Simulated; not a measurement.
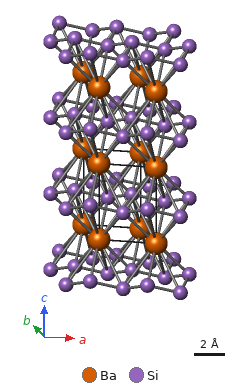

Crystalline BaSi2 (set up in P-3m1), before the relaxation. The picture is a ball-and-stick view of the cell of the calculation, repeated 1 × 1 × 2 with one cell outlined, seen slightly off an axis.

The run lets cell and atoms move.

All numbers below come from Kohn-Sham DFT of a periodic cell, PBE, built-in PAW.

Input
```yaml
crystal:
  lattice:
    - [4.0620253061, 0.0, 0.0]
    - [-2.0310126531, 3.5178171059, 0.0]
    - [0.0, 0.0, 5.40910811]
  atoms:
    - { symbol: Ba, position: [0.0, 0.0, 0.0] }
    - { symbol: Si, position: [0.3333333333, 0.6666666667, 0.43576415] }
    - { symbol: Si, position: [0.6666666667, 0.3333333333, 0.56423585] }
hamiltonian:
  xc: pbe
  pseudopotentials: { kind: paw }
kpoints:
  mp_grid: { grid: [8, 8, 5] }
scf:
  occupations: { method: fermi_dirac, width: 0.05 }
output:
  forces: true
  stress: true
relax:
  f_tol: 0.01
  max_steps: 40
  cell: { stress_tol: 0.05 }
```

Command:
```bash
dft run input.yaml --threads 2 --pin off --max-ram 5632MiB --backend cpu --events-out ev --progress --plain --runs-dir out
```

**Where does the relaxation end?**

The largest moves relative to the cell, 0.010 Å, are those of Si atoms. Ba stays in place. The volume changes by −0.6 %, with a = b 4.062 → 4.069 Å (+0.2 %), c 5.409 → 5.355 Å (−1.0 %). Some distances before and after: Ba–Si 3.325 → 3.304 Å, Ba–Si 3.849 → 3.836 Å, Si–Si 2.446 → 2.454 Å. The space group stays P-3m1 (No. 164). After 2 accepted moves (3 points after the start) the energy has fallen by 2.9 meV per cell of the calculation. Largest force component: 0.088 eV/Å at the start, 0.0024 eV/Å at the end. Pressure: −0.29 GPa at the start and 0.00 GPa at the end. The SCF was repeated once at an unchanged geometry on a basis and grid sized afresh for the cell, which shifted the energy by less than 0.05 meV per cell of the calculation at most.

The end point in the same view:

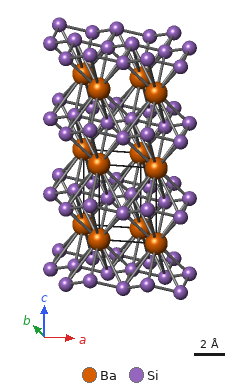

Time and hardware: the PBE cell relaxation behind this (3 atoms in its input) needed 2.7 s on 2 threads of AMD EPYC 9R14 (Zen 4), with a peak memory of 0.44 GiB. The host was shared with other jobs. The program was a development build.
